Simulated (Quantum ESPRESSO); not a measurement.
# Run report: BN, projected density-of-states run (part 2 of 2)

The same run, continued: BN (P1, 4 atoms in the cell); Kohn-Sham DFT of a periodic cell, vdW-DF2, GBRV 1.5 PBE, no spin polarisation (Quantum ESPRESSO 7.5); cutoff 612.26 eV, 12×11×7 k-mesh, fermi-dirac of 0.136 eV. The structure derives from a Materials Project entry.

Geometry of the input (Å; fractional positions):
```
2.5420  0.0682  -0.1254
-1.2119  2.2747  -0.0347
-0.2076  -0.1861  4.0612
B  0.6658  0.3346  0.0004
B  0.3352  0.6640  0.4993
N  0.6727  0.3347  0.6233
N  0.3262  0.6668  0.1270
```

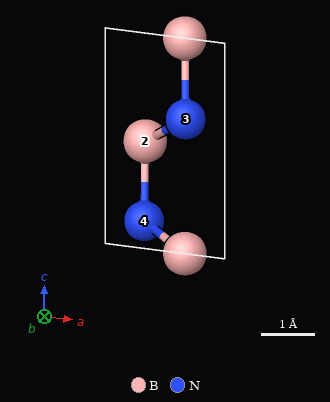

**Figure 1.** The structure as given in the input (ball-and-stick view of the cell of the calculation, along the b axis; atoms are numbered from 1 in the order of the input). An atom can appear more than once, as a periodic image.

### Log, continued
```
     iteration #  8     ecut=    45.00 Ry     beta= 0.50
     Davidson diagonalization with overlap
     ethr =  6.92E-10,  avg # of iterations =  3.0

     total energy              =     -53.90506113 Ry
     estimated scf accuracy    <       0.00000014 Ry

     iteration #  9     ecut=    45.00 Ry     beta= 0.50
     Davidson diagonalization with overlap
     ethr =  6.92E-10,  avg # of iterations =  2.0

     total energy              =     -53.90506115 Ry
     estimated scf accuracy    <          9.1E-10 Ry

     iteration # 10     ecut=    45.00 Ry     beta= 0.50
     Davidson diagonalization with overlap
     ethr =  5.66E-12,  avg # of iterations =  2.2

     End of self-consistent calculation

     Number of k-points >= 100: set verbosity='high' to print the bands.

     the Fermi energy is    14.2690 ev

!    total energy              =     -53.90506116 Ry
     estimated scf accuracy    <          1.8E-10 Ry
     smearing contrib. (-TS)   =      -0.00000000 Ry
     internal energy E=F+TS    =     -53.90506116 Ry

     The total energy is F=E-TS. E is the sum of the following terms:
     one-electron contribution =       8.63309001 Ry
     hartree contribution      =       7.71717089 Ry
     xc contribution           =     -17.76920650 Ry
     ewald contribution        =     -52.48611556 Ry

     convergence has been achieved in  10 iterations

     Forces acting on atoms (cartesian axes, Ry/au):

     atom    1 type  1   force =    -0.01390623    0.00436714   -0.00742773
     atom    2 type  1   force =     0.00016421    0.01325775    0.00256616
     atom    3 type  2   force =    -0.01033897   -0.01886009    0.01948455
     atom    4 type  2   force =     0.02408099    0.00123520   -0.01462298

     Total force =     0.045689     Total SCF correction =     0.000018

     Computing stress (Cartesian axis) and pressure

          total   stress  (Ry/bohr**3)                   (kbar)     P=      206.90
   0.00126030  -0.00128607   0.00240206          185.40     -189.19      353.35
  -0.00128607  -0.00112068   0.00212499         -189.19     -164.86      312.60
   0.00240206   0.00212499   0.00407978          353.35      312.60      600.16

=------------------------------------------------------------------------------=
   JOB DONE.
=------------------------------------------------------------------------------=
```

### File pp_potential.out
```
This program is part of the open-source Quantum ESPRESSO suite
     for quantum simulation of materials; please cite
         "P. Giannozzi et al., J. Phys.:Condens. Matter 21 395502 (2009);
         "P. Giannozzi et al., J. Phys.:Condens. Matter 29 465901 (2017);
         "P. Giannozzi et al., J. Chem. Phys. 152 154105 (2020);
          URL
     in publications or presentations arising from this work. More details at

     ./tmp/pwscf.save/

     IMPORTANT: XC functional enforced from input :
     Exchange-correlation= VDW-DF2
                           (   1   4  13   0   2   0   0)
     Any further DFT definition will be discarded
     Please, verify this is what you really want

     G-vector sticks info
     --------------------
     sticks:   dense  smooth     PW     G-vecs:    dense   smooth      PW
     Sum         605     301    103                18467     6557    1309

     Using Slab Decomposition

     %%%%%%%%%%%%%%%%%%%%%%%%%%%%%%%%%%%%%%%%%%%%%%%%%%%%%%%%%%%%%%%%%%%%%%%%
     %                                                                      %
     % You are using vdW-DF, which was implemented by the Thonhauser group. %
     % Please cite the following two papers that made this development      %
     % possible and the two reviews that describe the various versions:     %
     %                                                                      %
     %   T. Thonhauser et al., PRL 115, 136402 (2015).                      %
     %   T. Thonhauser et al., PRB 76, 125112 (2007).                       %
     %   K. Berland et al., Rep. Prog. Phys. 78, 066501 (2015).             %
     %   D.C. Langreth et al., J. Phys.: Condens. Matter 21, 084203 (2009). %
     %                                                                      %
     % If you are calculating stress with vdW-DF, please also cite:         %
     %                                                                      %
     %   R. Sabatini et al., J. Phys.: Condens. Matter 24, 424209 (2012).   %
     %                                                                      %
     %%%%%%%%%%%%%%%%%%%%%%%%%%%%%%%%%%%%%%%%%%%%%%%%%%%%%%%%%%%%%%%%%%%%%%%%

     %%%%%%%%%%%%%%%%%%%%%%%%%%%%%%%%%%%%%%%%%%%%%%%%%%%%%%%%%%%%%%%%%%%%%%%%
     %                                                                      %
     %  vdW-DF NEWS:                                                        %
     %                                                                      %
     %  * vdW-DF3 is now available. DOI: 10.1021/acs.jctc.0c00471           %
     %    use with input_dft = 'vdW-DF3-opt1' or 'vdW-DF3-opt2'             %
     %                                                                      %
     %  * Unscreened and range-separated hybrid vdW-DF-cx functionals       %
     %    DOI: 10.1063/1.4986522 and 10.1088/1361-648X/ac2ad2               %
     %    use with input_dft = 'vdW-DF-cx0'    and 'vdW-DF-ahcx'            %
     %  * Unscreened and range-separated hybrid vdW-DF2-b86r functionals    %
     %    DOI: 10.1063/1.4986522 and DOI: 10.1103/PhysRevX.12.041003        %
     %    use with input_dft = 'vdW-DF2-br0' and 'vdW-DF2-ahbr'             %
     %                                                                      %
     %%%%%%%%%%%%%%%%%%%%%%%%%%%%%%%%%%%%%%%%%%%%%%%%%%%%%%%%%%%%%%%%%%%%%%%%

     Calling punch_plot, plot_num =  11
     Writing data to file  potential.dat
     Reading data from file  potential.dat

     Writing data to be plotted to file potential.cube
     Plot Type: 3D                     Output format: Gaussian cube

=------------------------------------------------------------------------------=
   JOB DONE.
=------------------------------------------------------------------------------=
```

### File projwfc.out
```
This program is part of the open-source Quantum ESPRESSO suite
     for quantum simulation of materials; please cite
         "P. Giannozzi et al., J. Phys.:Condens. Matter 21 395502 (2009);
         "P. Giannozzi et al., J. Phys.:Condens. Matter 29 465901 (2017);
         "P. Giannozzi et al., J. Chem. Phys. 152 154105 (2020);
          URL
     in publications or presentations arising from this work. More details at

     ./tmp/pwscf.save/

     IMPORTANT: XC functional enforced from input :
     Exchange-correlation= VDW-DF2
                           (   1   4  13   0   2   0   0)
     Any further DFT definition will be discarded
     Please, verify this is what you really want

     G-vector sticks info
     --------------------
     sticks:   dense  smooth     PW     G-vecs:    dense   smooth      PW
     Sum         605     301    105                18467     6557    1353

     Using Slab Decomposition

     %%%%%%%%%%%%%%%%%%%%%%%%%%%%%%%%%%%%%%%%%%%%%%%%%%%%%%%%%%%%%%%%%%%%%%%%
     %                                                                      %
     % You are using vdW-DF, which was implemented by the Thonhauser group. %
     % Please cite the following two papers that made this development      %
     % possible and the two reviews that describe the various versions:     %
     %                                                                      %
     %   T. Thonhauser et al., PRL 115, 136402 (2015).                      %
     %   T. Thonhauser et al., PRB 76, 125112 (2007).                       %
     %   K. Berland et al., Rep. Prog. Phys. 78, 066501 (2015).             %
     %   D.C. Langreth et al., J. Phys.: Condens. Matter 21, 084203 (2009). %
     %                                                                      %
     % If you are calculating stress with vdW-DF, please also cite:         %
     %                                                                      %
     %   R. Sabatini et al., J. Phys.: Condens. Matter 24, 424209 (2012).   %
     %                                                                      %
     %%%%%%%%%%%%%%%%%%%%%%%%%%%%%%%%%%%%%%%%%%%%%%%%%%%%%%%%%%%%%%%%%%%%%%%%

     %%%%%%%%%%%%%%%%%%%%%%%%%%%%%%%%%%%%%%%%%%%%%%%%%%%%%%%%%%%%%%%%%%%%%%%%
     %                                                                      %
     %  vdW-DF NEWS:                                                        %
     %                                                                      %
     %  * vdW-DF3 is now available. DOI: 10.1021/acs.jctc.0c00471           %
     %    use with input_dft = 'vdW-DF3-opt1' or 'vdW-DF3-opt2'             %
     %                                                                      %
     %  * Unscreened and range-separated hybrid vdW-DF-cx functionals       %
     %    DOI: 10.1063/1.4986522 and 10.1088/1361-648X/ac2ad2               %
     %    use with input_dft = 'vdW-DF-cx0'    and 'vdW-DF-ahcx'            %
     %  * Unscreened and range-separated hybrid vdW-DF2-b86r functionals    %
     %    DOI: 10.1063/1.4986522 and DOI: 10.1103/PhysRevX.12.041003        %
     %    use with input_dft = 'vdW-DF2-br0' and 'vdW-DF2-ahbr'             %
     %                                                                      %
     %%%%%%%%%%%%%%%%%%%%%%%%%%%%%%%%%%%%%%%%%%%%%%%%%%%%%%%%%%%%%%%%%%%%%%%%

     Optimized tetrahedron method (read from file)
     [opt_tetra]  Optimized tetrahedron method is used.

     Calling projwave ....

  Problem Sizes
  natomwfc =           16
  nbnd     =           14
  nkstot   =         1684
  npwx     =          831
  nkb      =           32

     Atomic states used for projection
     (read from pseudopotential files):

     state #   1: atom   1 (B  ), wfc  1 (l=0 m= 1)
     state #   2: atom   1 (B  ), wfc  2 (l=1 m= 1)
     state #   3: atom   1 (B  ), wfc  2 (l=1 m= 2)
     state #   4: atom   1 (B  ), wfc  2 (l=1 m= 3)
     state #   5: atom   2 (B  ), wfc  1 (l=0 m= 1)
     state #   6: atom   2 (B  ), wfc  2 (l=1 m= 1)
     state #   7: atom   2 (B  ), wfc  2 (l=1 m= 2)
     state #   8: atom   2 (B  ), wfc  2 (l=1 m= 3)
     state #   9: atom   3 (N  ), wfc  1 (l=0 m= 1)
     state #  10: atom   3 (N  ), wfc  2 (l=1 m= 1)
     state #  11: atom   3 (N  ), wfc  2 (l=1 m= 2)
     state #  12: atom   3 (N  ), wfc  2 (l=1 m= 3)
     state #  13: atom   4 (N  ), wfc  1 (l=0 m= 1)
     state #  14: atom   4 (N  ), wfc  2 (l=1 m= 1)
     state #  15: atom   4 (N  ), wfc  2 (l=1 m= 2)
     state #  16: atom   4 (N  ), wfc  2 (l=1 m= 3)

[... projections at each k point ...]
Lowdin Charges:

     Atom #   1: total charge =   2.5786, s =  0.6326,
     Atom #   1: total charge =   2.5786, p =  1.9460, pz=  0.6546, px=  0.6582, py=  0.6333,
     Atom #   2: total charge =   2.5808, s =  0.6275,
     Atom #   2: total charge =   2.5808, p =  1.9533, pz=  0.6593, px=  0.6391, py=  0.6549,
     Atom #   3: total charge =   5.3881, s =  1.2290,
     Atom #   3: total charge =   5.3881, p =  4.1591, pz=  1.3947, px=  1.3962, py=  1.3682,
     Atom #   4: total charge =   5.3871, s =  1.2257,
     Atom #   4: total charge =   5.3871, p =  4.1613, pz=  1.3963, px=  1.3869, py=  1.3781,
     Spilling Parameter:   0.0041

=------------------------------------------------------------------------------=
   JOB DONE.
=------------------------------------------------------------------------------=
```

### Key numbers

| quantity | value |
| --- | --- |
| outcome | converged |
| space group (tolerance 0.01 Å) | P1 (1) |
| electrons treated | 16 |
| free energy | −733.4157 eV |
| Fermi energy | 14.269 eV |
| gap on the k-point mesh | 5.14 eV |
| pressure | 20.69 GPa |
| largest force (length of the vector) | 0.746 eV/Å |
| hardware | 1 thread of AMD EPYC (Zen 3), 16 GiB of memory available, shared host |
| wall time | 10 min |
| peak memory | 0.34 GiB |

Settings noted for this run: nosym set to true. Further notes kept with the run: potentials made for another functional. Points of doubt noted for this run: potentials made for another functional.
